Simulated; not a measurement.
YTlS$_{2}$. A set of calculations on one system.

Space group R-3m. The cell comes from a database of computed structures, not from a measurement.

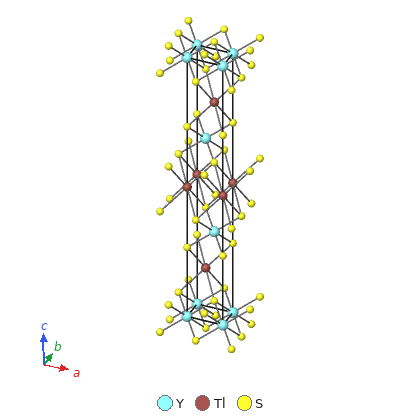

The conventional cell.

```
Y Tl S
1.0
     4.01983    0.00000    0.00000
    -2.00991    3.48127    0.00000
     0.00000    0.00000   22.46466
Y Tl S
3 3 6
Cartesian
  0.0000 0.0000 0.0000
  2.0099 1.1604 7.4881
  0.0000 2.3209 14.9765
  0.0000 2.3209 3.7442
  0.0000 0.0000 11.2323
  2.0099 1.1604 18.7205
  2.0099 1.1604 1.4872
  0.0000 2.3209 8.9753
  0.0000 0.0000 16.4637
  0.0000 0.0000 6.0010
  2.0099 1.1604 13.4894
  0.0000 2.3209 20.9775
```

Theory: DFT PBE, scalar-relativistic, plane waves, PAW.

Core electrons are frozen (PAW), so the maps are meaningful between the atoms, not at the nuclei.

### 1. Bonding charge

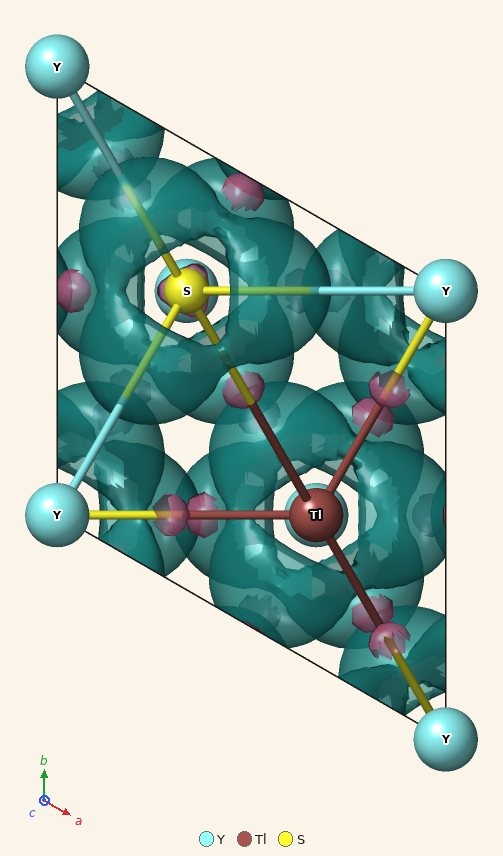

Bonding charge density, ρ(crystal) − Σ ρ(neutral atoms): teal surfaces at +0.05 and pink ones at −0.05 e/Å³, in the conventional cell seen along the c axis (the regions close to the nuclei are left out). Cores are masked to 1.0 Å (Y), 0.9 Å (Tl) and 0.7 Å (S).

Q: Read the map: where is density gained and where lost?

A: S–Y (2.76 Å): Δρ is +0.06 e/Å³ at the midpoint.
Over the whole cell, outside the masked cores, the largest gain, 0.1 e/Å³, lies 0.9 Å from a sulfur nucleus, and the largest loss lies at the edge of the masked core of Y.
The rearranged charge, half the integral of |Δρ|, is about 0.23 e an atom.
Bader charges: Y +1.95, Tl +0.59 and S −1.27 e.

### 2. One group of states

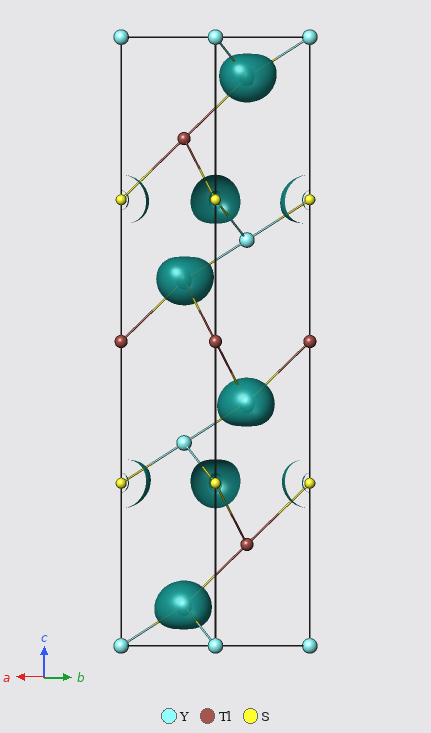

Density of the Kohn–Sham states from −2.7 to −1.4 eV about the valence-band maximum (the middle third of the upper valence band), scaled to one electron a cell: teal surface at 0.03 1/Å³, in the conventional cell seen along [110].

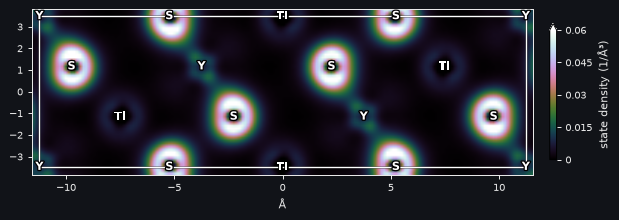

Second picture: a map on the (110) plane of the conventional cell.

Q: What is the character of these states?

A: Projected on a minimal set of atomic orbitals (Löwdin), they are S 3p (75 %) and Y 4d (15 %).
In space (atomic cells sized by Bader volumes) the density divides as S about 80 %, Tl about 10 % and Y about 10 %.

### 3. Change of volume

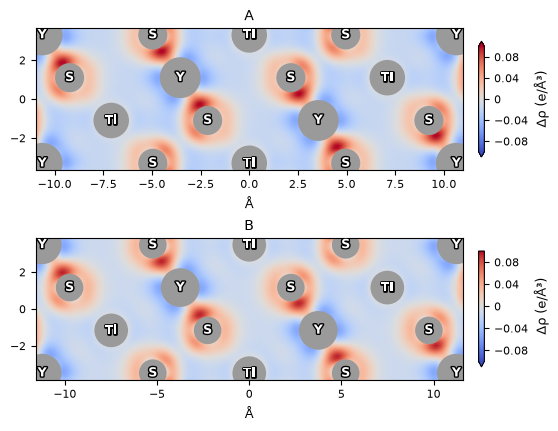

YTlS$_{2}$: deformation density on the (110) plane of the conventional cell at two volumes, with the same fractional coordinates and one colour scale. Grey discs cover the cores.

Q: Which panel is the larger cell, by how much, and what changes?

A: B is the larger cell: A has 85 % of the volume of B.
- From B to A, S–Y goes from 2.76 to 2.61 Å, and Δρ at its midpoint from +0.058 to +0.065 e/Å³.
- The pressure is 1 GPa in B and 14 GPa in A.
- Bader charges in B: Y +1.95, Tl +0.59 and S −1.27 e; in A: Y +1.86, Tl +0.56 and S −1.21 e.
- The rearranged charge is 0.23 e an atom in B and 0.21 e in A.
- The scaled cell isn't relaxed: forces reach 1.0 eV/Å.

### 4. Putting it together

Charge passes from Y (Pauling electronegativity 1.22, the largest loss an atom) to S (2.58, the largest gain), the direction that the scale predicts; the Bader charges fall short of whole formal charges, as they usually do. The two pressures give a mean stiffness −ΔP/Δln V of about 80 GPa over this range, with the atoms held at their fractional positions.

Timing: 3 timed runs behind this (inputs of 4 atoms) took 21 to 41 s of wall time each, on one thread of Arm Neoverse V1. Launch command: `dft run input.yaml --threads 1 --pin off --max-ram 2560MiB --backend cpu --events-out ev --progress --plain --runs-dir out`. The hosts were shared, and the program was a development build.
